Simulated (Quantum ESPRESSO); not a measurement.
# Geometry relaxation of Ta (part 1 of 2)

- system: Ta (P6₃/mmc, 2 atoms in the cell)
- method: Kohn-Sham DFT of a periodic cell, PBEsol, GBRV 1.5 PBEsol, no spin polarisation (Quantum ESPRESSO 7.5)

The structure derives from a Materials Project entry.

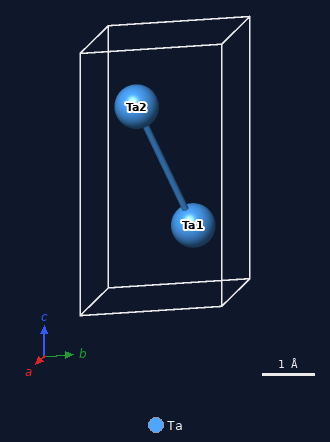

**Figure 1.** The input geometry (ball-and-stick view of the cell of the calculation, seen slightly off an axis; atoms are numbered from 1 in the order of the input). An atom can appear more than once, as a periodic image.

Input
```
&CONTROL
  calculation = 'relax'
  prefix = 'pwscf'
  outdir = './tmp'
  pseudo_dir = './pseudo'
  tprnfor = .true.
  tstress = .true.
  disk_io = 'low'
  nstep = 40
  forc_conv_thr = 0.0004
  etot_conv_thr = 1d-05
/
&SYSTEM
  ibrav = 0
  nat = 2
  ntyp = 1
  ecutwfc = 56
  ecutrho = 448
  nbnd = 20
  occupations = 'smearing'
  smearing = 'fd'
  degauss = 0.00367493
/
&ELECTRONS
  conv_thr = 4d-10
  electron_maxstep = 120
  mixing_beta = 0.5
/
&IONS
  ion_dynamics = 'bfgs'
/
ATOMIC_SPECIES
Ta   180.9479 ta_pbesol_v1.uspp.F.UPF
CELL_PARAMETERS angstrom
   2.9003720726    0.0000000000    0.0000000000
  -1.4501860363    2.5117958953    0.0000000000
   0.0000000000    0.0000000000    5.1662740000
ATOMIC_POSITIONS angstrom
Ta    -0.0000000001    1.6745305970    1.2915685000
Ta     1.4501860364    0.8372652983    3.8747055000
K_POINTS automatic
11 11 5 0 0 0
```

Command:
```bash
OMP_NUM_THREADS=1 mpirun -n 2 pw.x -nk 2 -in pw.in > pw.out
```

What the program printed
```
This program is part of the open-source Quantum ESPRESSO suite
     for quantum simulation of materials; please cite
         "P. Giannozzi et al., J. Phys.:Condens. Matter 21 395502 (2009);
         "P. Giannozzi et al., J. Phys.:Condens. Matter 29 465901 (2017);
         "P. Giannozzi et al., J. Chem. Phys. 152 154105 (2020);
          URL
     in publications or presentations arising from this work. More details at

     Message from routine setup:
     using ibrav=0 with symmetry is DISCOURAGED, use correct ibrav instead

     K-points division:     npool     =       2
     Subspace diagonalization in iterative solution of the eigenvalue problem:
     a serial algorithm will be used

     G-vector sticks info
     --------------------
     sticks:   dense  smooth     PW     G-vecs:    dense   smooth      PW
     Sum         925     463    139                40625    14369    2383

     Using Slab Decomposition

     bravais-lattice index     =            0
     lattice parameter (alat)  =       5.4809  a.u.
     unit-cell volume          =     253.9874 (a.u.)^3
     number of atoms/cell      =            2
     number of atomic types    =            1
     number of electrons       =        26.00
     number of Kohn-Sham states=           20
     kinetic-energy cutoff     =      56.0000  Ry
     charge density cutoff     =     448.0000  Ry
     scf convergence threshold =      4.0E-10
     mixing beta               =       0.5000
     number of iterations used =            8  plain     mixing
     energy convergence thresh.=      1.0E-05
     force convergence thresh. =      4.0E-04
     Exchange-correlation= SLA  PW   PSX  PSC
                           (   1   4  10   8   0   0   0)
     nstep                     =           40

     celldm(1)=   5.480909  celldm(2)=   0.000000  celldm(3)=   0.000000
     celldm(4)=   0.000000  celldm(5)=   0.000000  celldm(6)=   0.000000

     crystal axes: (cart. coord. in units of alat)
               a(1) = (   1.000000   0.000000   0.000000 )
               a(2) = (  -0.500000   0.866025   0.000000 )
               a(3) = (   0.000000   0.000000   1.781245 )

     reciprocal axes: (cart. coord. in units 2 pi/alat)
               b(1) = (  1.000000  0.577350 -0.000000 )
               b(2) = (  0.000000  1.154701  0.000000 )
               b(3) = (  0.000000 -0.000000  0.561405 )

     PseudoPot. # 1 for Ta read from file:
     ta_pbesol_v1.uspp.F.UPF
     Pseudo is Ultrasoft + core correction, Zval = 13.0
     Generated by new atomic code, or converted to UPF format
     Using radial grid of  921 points,  7 beta functions with:
                l(1) =   0
                l(2) =   0
                l(3) =   1
                l(4) =   1
                l(5) =   2
                l(6) =   2
                l(7) =   3
     Q(r) pseudized with  6 coefficients,  rinner =    1.300   1.300   1.300
                                                       1.300   1.300   1.300
                                                       1.300

     atomic species   valence    mass     pseudopotential
     Ta               13.00   180.94790     Ta( 1.00)

     24 Sym. Ops., with inversion, found (12 have fractional translation)

   Cartesian axes

     site n.     atom                  positions (alat units)
         1        Ta     tau(   1) = (  -0.0000000   0.5773503   0.4453113  )
         2        Ta     tau(   2) = (   0.5000000   0.2886751   1.3359339  )

     number of k points=    48  Fermi-Dirac smearing, width (Ry)=  0.0037
                       cart. coord. in units 2pi/alat
        k(    1) = (   0.0000000   0.0000000   0.0000000), wk =   0.0033058
        k(    2) = (   0.0000000   0.0000000   0.1122810), wk =   0.0066116
        k(    3) = (   0.0000000   0.0000000   0.2245620), wk =   0.0066116
        k(    4) = (   0.0000000   0.1049728   0.0000000), wk =   0.0198347
        k(    5) = (   0.0000000   0.1049728   0.1122810), wk =   0.0396694
        k(    6) = (   0.0000000   0.1049728   0.2245620), wk =   0.0396694
        k(    7) = (   0.0000000   0.2099456   0.0000000), wk =   0.0198347
        k(    8) = (   0.0000000   0.2099456   0.1122810), wk =   0.0396694
        k(    9) = (   0.0000000   0.2099456   0.2245620), wk =   0.0396694
        k(   10) = (   0.0000000   0.3149183   0.0000000), wk =   0.0198347
        k(   11) = (   0.0000000   0.3149183   0.1122810), wk =   0.0396694
        k(   12) = (   0.0000000   0.3149183   0.2245620), wk =   0.0396694
        k(   13) = (   0.0000000   0.4198911   0.0000000), wk =   0.0198347
        k(   14) = (   0.0000000   0.4198911   0.1122810), wk =   0.0396694
        k(   15) = (   0.0000000   0.4198911   0.2245620), wk =   0.0396694
        k(   16) = (   0.0000000   0.5248639   0.0000000), wk =   0.0198347
        k(   17) = (   0.0000000   0.5248639   0.1122810), wk =   0.0396694
        k(   18) = (   0.0000000   0.5248639   0.2245620), wk =   0.0396694
        k(   19) = (   0.0909091   0.1574592   0.0000000), wk =   0.0198347
        k(   20) = (   0.0909091   0.1574592   0.1122810), wk =   0.0396694
        k(   21) = (   0.0909091   0.1574592   0.2245620), wk =   0.0396694
        k(   22) = (   0.0909091   0.2624319   0.0000000), wk =   0.0396694
        k(   23) = (   0.0909091   0.2624319   0.1122810), wk =   0.0793388
        k(   24) = (   0.0909091   0.2624319   0.2245620), wk =   0.0793388
        k(   25) = (   0.0909091   0.3674047   0.0000000), wk =   0.0396694
        k(   26) = (   0.0909091   0.3674047   0.1122810), wk =   0.0793388
        k(   27) = (   0.0909091   0.3674047   0.2245620), wk =   0.0793388
        k(   28) = (   0.0909091   0.4723775   0.0000000), wk =   0.0396694
        k(   29) = (   0.0909091   0.4723775   0.1122810), wk =   0.0793388
        k(   30) = (   0.0909091   0.4723775   0.2245620), wk =   0.0793388
        k(   31) = (   0.0909091   0.5773503   0.0000000), wk =   0.0198347
        k(   32) = (   0.0909091   0.5773503   0.1122810), wk =   0.0396694
        k(   33) = (   0.0909091   0.5773503   0.2245620), wk =   0.0396694
        k(   34) = (   0.1818182   0.3149183   0.0000000), wk =   0.0198347
        k(   35) = (   0.1818182   0.3149183   0.1122810), wk =   0.0396694
        k(   36) = (   0.1818182   0.3149183   0.2245620), wk =   0.0396694
        k(   37) = (   0.1818182   0.4198911   0.0000000), wk =   0.0396694
        k(   38) = (   0.1818182   0.4198911   0.1122810), wk =   0.0793388
        k(   39) = (   0.1818182   0.4198911   0.2245620), wk =   0.0793388
        k(   40) = (   0.1818182   0.5248639   0.0000000), wk =   0.0396694
        k(   41) = (   0.1818182   0.5248639   0.1122810), wk =   0.0793388
        k(   42) = (   0.1818182   0.5248639   0.2245620), wk =   0.0793388
        k(   43) = (   0.2727273   0.4723775   0.0000000), wk =   0.0198347
        k(   44) = (   0.2727273   0.4723775   0.1122810), wk =   0.0396694
        k(   45) = (   0.2727273   0.4723775   0.2245620), wk =   0.0396694
        k(   46) = (   0.2727273   0.5773503   0.0000000), wk =   0.0198347
        k(   47) = (   0.2727273   0.5773503   0.1122810), wk =   0.0396694
        k(   48) = (   0.2727273   0.5773503   0.2245620), wk =   0.0396694

     Dense  grid:    40625 G-vectors     FFT dimensions: (  40,  40,  72)

     Smooth grid:    14369 G-vectors     FFT dimensions: (  27,  27,  48)

     Initial potential from superposition of free atoms

     starting charge      25.9980, renormalised to      26.0000

     negative rho (up, down):  1.854E-01 0.000E+00
     Starting wfcs are   26 randomized atomic wfcs

     Self-consistent Calculation

     iteration #  1     ecut=    56.00 Ry     beta= 0.50
     Davidson diagonalization with overlap
     ethr =  1.00E-02,  avg # of iterations =  2.0

     Threshold (ethr) on eigenvalues was too large:
     Diagonalizing with lowered threshold

     Davidson diagonalization with overlap
     ethr =  1.76E-04,  avg # of iterations =  2.5

     negative rho (up, down):  1.900E-01 0.000E+00

     total energy              =    -283.46022135 Ry
     estimated scf accuracy    <       0.05248805 Ry

     iteration #  2     ecut=    56.00 Ry     beta= 0.50
     Davidson diagonalization with overlap
     ethr =  2.02E-04,  avg # of iterations =  2.0

     negative rho (up, down):  1.938E-01 0.000E+00

     total energy              =    -283.46307003 Ry
     estimated scf accuracy    <       0.00464460 Ry

     iteration #  3     ecut=    56.00 Ry     beta= 0.50
     Davidson diagonalization with overlap
     ethr =  1.79E-05,  avg # of iterations =  2.1

     negative rho (up, down):  1.955E-01 0.000E+00

     total energy              =    -283.46357164 Ry
     estimated scf accuracy    <       0.00025448 Ry

     iteration #  4     ecut=    56.00 Ry     beta= 0.50
     Davidson diagonalization with overlap
     ethr =  9.79E-07,  avg # of iterations =  2.0

     negative rho (up, down):  1.955E-01 0.000E+00

     total energy              =    -283.46358648 Ry
     estimated scf accuracy    <       0.00000674 Ry

     iteration #  5     ecut=    56.00 Ry     beta= 0.50
     Davidson diagonalization with overlap
     ethr =  2.59E-08,  avg # of iterations =  2.2

     negative rho (up, down):  1.956E-01 0.000E+00

     total energy              =    -283.46358823 Ry
     estimated scf accuracy    <       0.00000034 Ry

     iteration #  6     ecut=    56.00 Ry     beta= 0.50
     Davidson diagonalization with overlap
     ethr =  1.32E-09,  avg # of iterations =  2.0

     negative rho (up, down):  1.956E-01 0.000E+00

     total energy              =    -283.46358827 Ry
     estimated scf accuracy    <       0.00000002 Ry

     iteration #  7     ecut=    56.00 Ry     beta= 0.50
     Davidson diagonalization with overlap
     ethr =  7.59E-11,  avg # of iterations =  1.2

     negative rho (up, down):  1.956E-01 0.000E+00

     total energy              =    -283.46358827 Ry
     estimated scf accuracy    <          2.8E-09 Ry

     iteration #  8     ecut=    56.00 Ry     beta= 0.50
     Davidson diagonalization with overlap
     ethr =  1.08E-11,  avg # of iterations =  2.0

     negative rho (up, down):  1.956E-01 0.000E+00

     End of self-consistent calculation

          k = 0.0000 0.0000 0.0000 (  1835 PWs)   bands (ev):

   -49.6296 -49.5710 -16.5431 -15.7288 -15.6111 -15.6111 -15.5292 -15.5292
     9.7928  13.0697  17.4128  17.8527  18.5686  18.5686  19.1303  19.1303
    20.9280  20.9280  23.0842  23.0842

          k = 0.0000 0.0000 0.1123 (  1835 PWs)   bands (ev):

   -49.6241 -49.5766 -16.4693 -15.8109 -15.6033 -15.6033 -15.5370 -15.5370
    10.1347  12.8795  17.2423  17.3671  18.5308  18.5308  18.9952  18.9952
    21.2528  21.2528  23.0268  23.0268

          k = 0.0000 0.0000 0.2246 (  1818 PWs)   bands (ev):

   -49.6095 -49.5913 -16.2725 -16.0212 -15.5829 -15.5829 -15.5576 -15.5576
    11.0483  12.1562  16.8274  16.9039  18.5476  18.5476  18.7290  18.7290
    21.9851  21.9851  22.6836  22.6836

          k = 0.0000 0.1050 0.0000 (  1817 PWs)   bands (ev):

   -49.6219 -49.5654 -16.5169 -15.7318 -15.6957 -15.6341 -15.6154 -15.5448
    10.1062  13.4071  17.4395  17.4719  18.3874  18.8327  18.8696  19.4247
    20.4395  20.6660  23.2087  23.7244

          k = 0.0000 0.1050 0.1123 (  1812 PWs)   bands (ev):

   -49.6166 -49.5708 -16.4472 -15.8180 -15.6862 -15.6256 -15.6159 -15.5534
    10.4413  13.2135  17.0359  17.3181  18.2187  18.7823  18.8138  19.2743
    20.8891  21.0399  23.0982  23.3856

          k = 0.0000 0.1050 0.2246 (  1804 PWs)   bands (ev):

   -49.6025 -49.5850 -16.2611 -16.0224 -15.6620 -15.6337 -15.6034 -15.5758
    11.3442  12.4639  16.6709  16.9169  18.2209  18.4995  18.8150  18.9967
    21.8174  21.8478  22.6429  22.7334

          k = 0.0000 0.2099 0.0000 (  1809 PWs)   bands (ev):

   -49.6010 -49.5505 -16.4433 -15.9202 -15.8395 -15.7430 -15.6939 -15.5877
    10.9704  14.2540  16.6331  17.1310  17.9620  18.8547  19.5207  19.7479
    20.1052  20.2785  23.4008  25.0207

          k = 0.0000 0.2099 0.1123 (  1805 PWs)   bands (ev):

   -49.5962 -49.5553 -16.3883 -15.9164 -15.8871 -15.7589 -15.6839 -15.5979
    11.2756  14.0523  16.3278  17.2291  17.6972  18.4508  19.5547  20.0216
    20.3176  20.7329  23.1858  24.0692

          k = 0.0000 0.2099 0.2246 (  1810 PWs)   bands (ev):

   -49.5836 -49.5680 -16.2422 -16.0577 -15.8560 -15.8023 -15.6575 -15.6246
    12.1157  13.2272  16.3177  16.8798  17.6090  18.0691  19.5268  19.7350
    21.5372  21.6211  22.5385  22.8464

          k = 0.0000 0.3149 0.0000 (  1803 PWs)   bands (ev):

   -49.5727 -49.5316 -16.3367 -16.2084 -16.1190 -15.7695 -15.7670 -15.6450
    12.1530  14.8252  15.7542  17.0473  17.4687  18.6358  19.5302  19.9311
    21.1212  21.5904  23.4973  25.8774

          k = 0.0000 0.3149 0.1123 (  1808 PWs)   bands (ev):

   -49.5688 -49.5356 -16.3394 -16.1745 -16.1220 -15.7965 -15.7578 -15.6570
    12.3692  14.6479  15.6737  17.0125  17.3516  18.4585  19.6895  20.4278
    21.1129  21.5533  23.2275  24.5971
```

The PBEsol relaxation behind this (2 atoms in its input) took 17 s of wall time on 2 MPI ranks of Arm Neoverse V1. The host was shared with other jobs, which can slow a run.
